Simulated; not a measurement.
System: Tm.

Input

```
crystal:
  lattice: { a: 3.94109989, b: 3.94109989, c: 3.94109989, alpha: 90.0, beta: 90.0, gamma: 90.0 }
  space_group: 229
  setting: { hermann_mauguin: Im-3m }
  reduce_to_primitive: true
  atoms:
    - { symbol: Tm, position: [0.0, 0.0, 0.0], spin: 2.0 }
kpoints:
  mp_grid: { grid: [10, 10, 10] }
scf:
  occupations: { method: fermi_dirac, width: 0.15 }
hamiltonian:
  xc: lda
  pseudopotentials: { kind: all_electron, datasets: crystal }
magnetization:
  spin_polarized: true
output:
  forces: true
  stress: true
  eigenvalues: true
  efg: {}
  elf: true
  volumetric_format: npy
```

Run with:

```sh
dft run input.yaml --threads 2 --pin off --max-ram 6144MiB --backend cpu --events-out ev --progress --plain --runs-dir out
```

Below, planes, directions and counts refer to the conventional cell (a = 3.94 Å, b = 3.94 Å, c = 3.94 Å, α = 90.00°, β = 90.00°, γ = 90.00°).

Space group Im-3m; a cell that goes back to a database of computed crystals (as listed there, or changed since), not necessarily the ambient phase; the SCF solution may not be the lowest one; site moments Tm: +1.2 μB (×2) in one cell of 2 atoms (parallel main moments, as they must be, since the calculation's own cell holds one magnetic site); no Hubbard U on the f states and no spin–orbit coupling; spin-polarised.

Computed with Kohn-Sham DFT of a periodic cell, LDA, all-electron PAW datasets made for the crystal.

**What can the converged electron localisation function tell about the bonding?**

Tm–Tm (3.41 Å): the ELF is about 0.10 at the midpoint: no shared electron pair shows on this line.

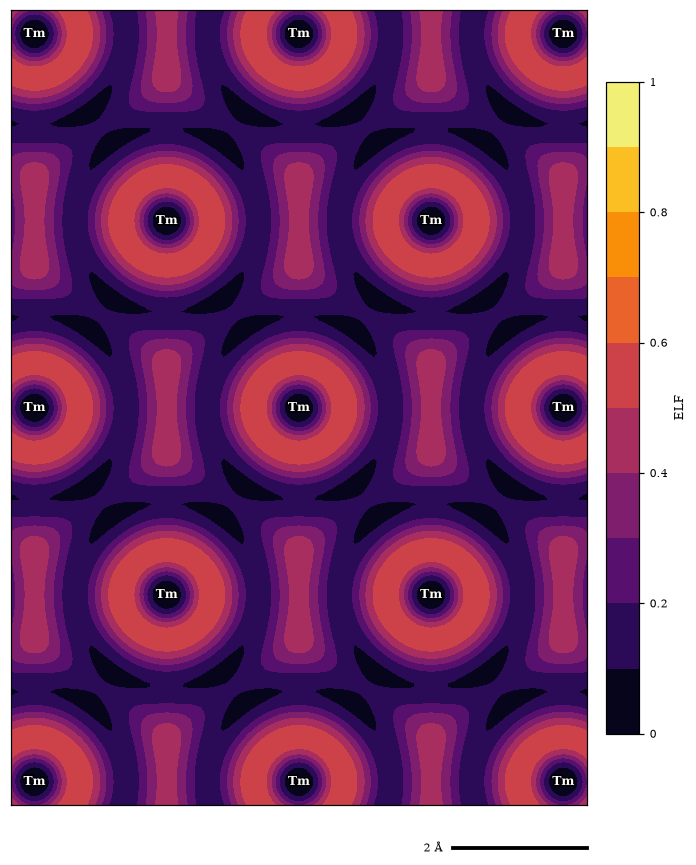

Computed electron localisation function on the (011̄) plane of the conventional cell. 

Cost: the run behind this took 8.6 s on 2 threads of Arm Neoverse V1, with a peak memory of 0.48 GiB. The host was shared, so the time is rough. The program was a development build.
